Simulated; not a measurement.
**VS: density, localisation and related maps**

Input file:

```
crystal:
  lattice:
    - [5.8174425958, 0.0, 0.0]
    - [0.0, 3.2209189579, 0.0]
    - [0.0, 0.0, 5.7973463391]
  atoms:
    - { symbol: V, position: [0.0135603923, 0.25, 0.8073824461] }
    - { symbol: V, position: [0.4864396077, 0.75, 0.3073824461] }
    - { symbol: V, position: [0.5135603923, 0.25, 0.6926175539] }
    - { symbol: V, position: [0.9864396077, 0.75, 0.1926175539] }
    - { symbol: S, position: [0.2159831898, 0.25, 0.4242590354] }
    - { symbol: S, position: [0.2840168102, 0.75, 0.9242590354] }
    - { symbol: S, position: [0.7159831898, 0.25, 0.0757409646] }
    - { symbol: S, position: [0.7840168102, 0.75, 0.5757409646] }
basis:
  ecutwfc: 420
kpoints:
  mp_grid: { grid: [8, 12, 8] }
hamiltonian:
  xc: pbe
scf:
  occupations: { method: gaussian, width: 0.1 }
output:
  forces: true
  stress: true
  eigenvalues: true
  write_density: true
  write_potential: true
  elf: true
  volumetric_format: npy
relax:
  adjacent_minimum: "off"
  f_tol: 0.01
  max_steps: 80
  cell: { stress_tol: 0.05 }
```

Run with:

```sh
dft run input.yaml --threads 1 --pin off --max-ram 2560MiB --backend cpu --events-out ev --progress --plain --runs-dir out
```

Below, planes, directions and counts refer to the conventional cell (a = 5.84 Å, b = 3.21 Å, c = 5.80 Å, α = 90.00°, β = 90.00°, γ = 90.00°).

The fields are those of the run's last geometry, not of the input's.

Space group Pnma; a structure taken from a database or generated by program, which may or may not match a known phase; computed without spin polarisation.

Method: DFT PBE, scalar-relativistic, plane waves, PAW.

In a PAW calculation such maps are meaningful between the atoms, not at the nuclei.

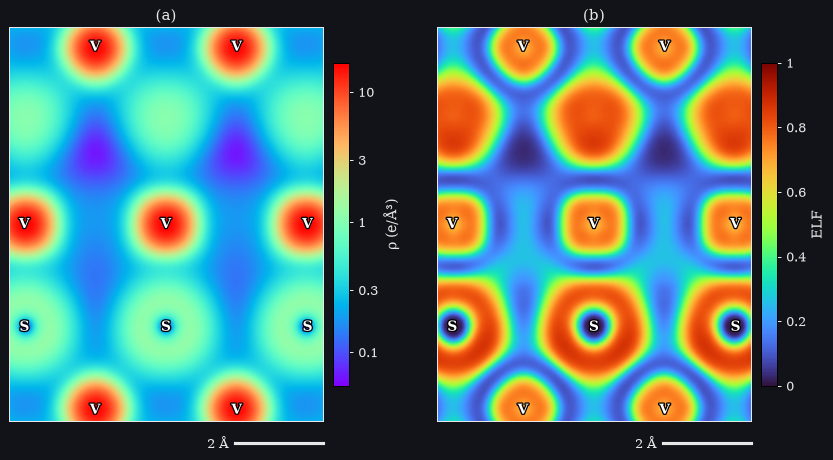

Figure 1. (a) valence pseudo-density; (b) ELF on the (101̄) plane of the conventional cell.

**What does the map show?**

- The section cuts through V and S sites.
- Atoms just off the plane (S, 0.7 Å away) can leave unmarked features too.
- V–S (2.33 Å): ρ is about 0.49 e/Å³ halfway; the ELF peaks at about 0.80 in the valence shell of S, 0.8 Å from its nucleus, and is about 0.35 at the midpoint.
- V–S (2.47 Å): the density is about 0.39 e/Å³ at the midpoint; the ELF peaks at about 0.85 in the valence shell of S, 0.8 Å from its nucleus, and is about 0.40 at the midpoint.
- Between the atoms the lowest density in this plane is 0.07 e/Å³.
- The features right at V lie inside the PAW spheres, where the map follows smoothed inner orbitals and isn't to be read closely.

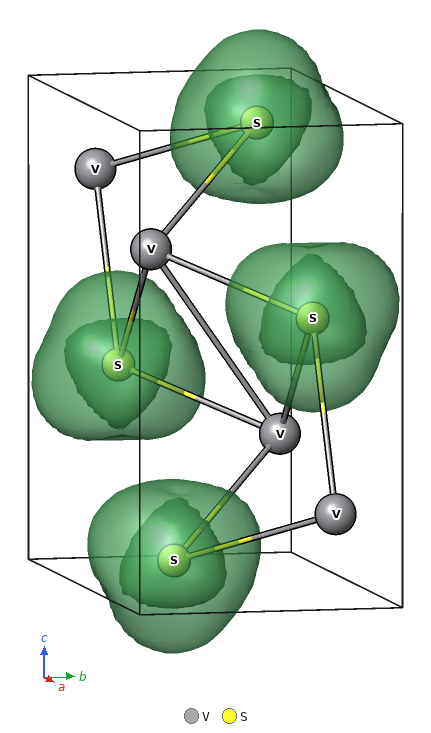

Figure 2. Isosurface of the electron localisation function at 0.75 (green), seen slightly off an axis. Core shells and regions of very low density are left out. Sticks mark near contacts.

**Identify the bonds, lone pairs and shells in this picture.**

The ELF exceeds this value in four regions wrapped around S (the valence shell of each), counted in one cell of 8 atoms. Any copies at cell faces, edges or corners count once. Along the contacts the grid gives the following. V–V (2.78 Å): the ELF is about 0.40 at the midpoint.

**Metal or insulator at this level of theory?**

It has no gap at the Fermi level in this calculation; for some compounds with open d or f shells that is a failure of the functional, or of the magnetic order tried, and not a property.

Timing: a run of the PBE cell relaxation behind this (8 atoms in its input) took 3.2 min (wall time) on one thread of Intel Xeon 6975P-C (Granite Rapids), with a peak memory of 0.89 GiB. The host was shared with other jobs. The program was a development build.
